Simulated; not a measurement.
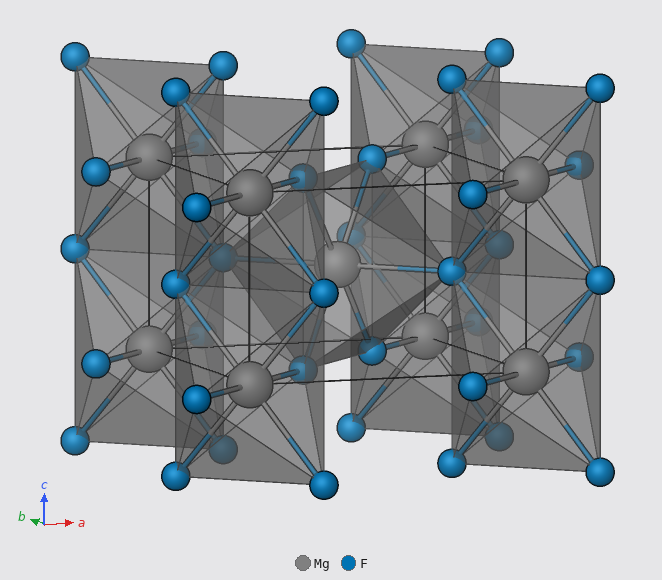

This polyhedral model is shown slightly off an axis. The box is the unit cell; atoms on or close to its faces, edges and corners are drawn wherever they repeat. A few atoms beyond the faces are included.

MgF2, a = 4.696 Å, b = 4.700 Å, c = 3.093 Å, α = 90.00°, β = 90.00°, γ = 90.00°. Within 0.01 Å the space group is P4_2/mnm (No. 136), primitive tetragonal: rutile. The initial geometry was a structure listed in the Materials Project. Earlier steps of the study may have refined or changed the cell and positions. It went into a calculation with the program.

This one geometry was computed with an electronic-structure code (DFT, plane waves, PAW) at three levels of theory: PBE, r2SCAN and PBEsol.

**Which level gives the highest pressure at this volume, and what does that say about its equilibrium volume?**

Highest: PBE (0.0 GPa), which points to the largest equilibrium volume. Lowest, with the smallest volume: r2SCAN (-4.6 GPa). Levels within 0.5 GPa of each other can't be told apart.

**How does the band gap change with the level of theory?**

PBEsol: a gap of 6.66 eV, direct; PBE: a gap of 6.83 eV, direct; r2SCAN: a gap of 7.74 eV, direct.

**Collect the results in a table.**

| level | cutoff (eV) | k-mesh of the run's cell | gap (eV) | pressure (GPa) |
| --- | --- | --- | --- | --- |
| PBE | 420 | 6×6×8 | 6.83 | 0.0 |
| r2SCAN | 500 | 6×6×8 | 7.74 | -4.6 |
| PBEsol | 420 | 6×6×8 | 6.66 | -3.2 |

Gaps are taken on the k-mesh, the band path or extra points of each run.

Wall times with 6 atoms in the input: PBEsol single point, 52 s; PBE single point, 53 s; r2SCAN single point, 82 s. They ran on one thread (processor not recorded). The times give a sense of scale, and aren't a controlled comparison. The program was a development build.
